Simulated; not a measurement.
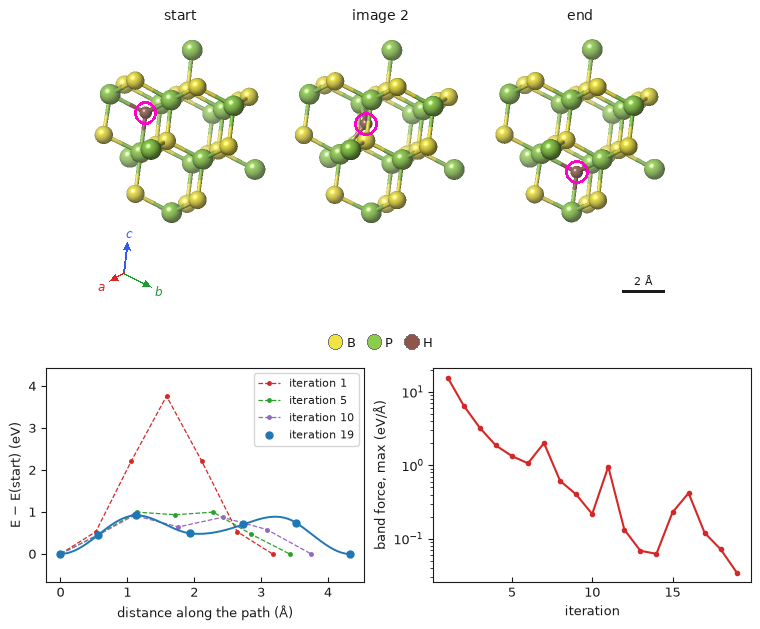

A search for the minimum-energy path of a defect cell of composition B16P16H (cell charge −1) (33 atoms in the cell) by the nudged elastic band. Images are numbered from 0 (start) to 6 (end). The plot follows the band through its iterations. The picture is a ball-and-stick view of the atoms within 4.6 Å of the middle of the path, seen slightly off an axis. The moving atom is ringed, with any periodic copies. Bonds to atoms that aren't drawn are left out.

Computed with an electronic-structure code, DFT PBE, scalar-relativistic, plane waves, PAW. Set-up: plane-wave cutoff 420 eV; k-point mesh 2 × 2 × 2; Gaussian smearing 0.02 eV; 5 movable images; climbing image.

Did the band converge, and can the barrier be trusted?

The run is converged, with reservations. The band converged in 19 iterations. The largest component of the band force went from 16 to 0.035 eV/Å. The climbing image converged on the top of the path. Its curvatures weren't checked. The first iteration put the highest image at 3.76 eV. The two ends have the same energy, and the highest point, image 2, lies 0.92 eV above the start. The profile has 2 maxima (images 2, 5) with a dip at image 3 (+0.49 eV), so the process runs in steps.

Limits of the set-up: the periodic images lie only 7.9 Å apart, so the values are limited by the cell's size; the cell is charged, on a uniform background, and energies carry no finite-size correction.

Cost: 5.2 min on 4 threads of Intel(R) Xeon(R) Platinum 8488C (Sapphire Rapids) (shared host), peak memory 1.9 GiB.
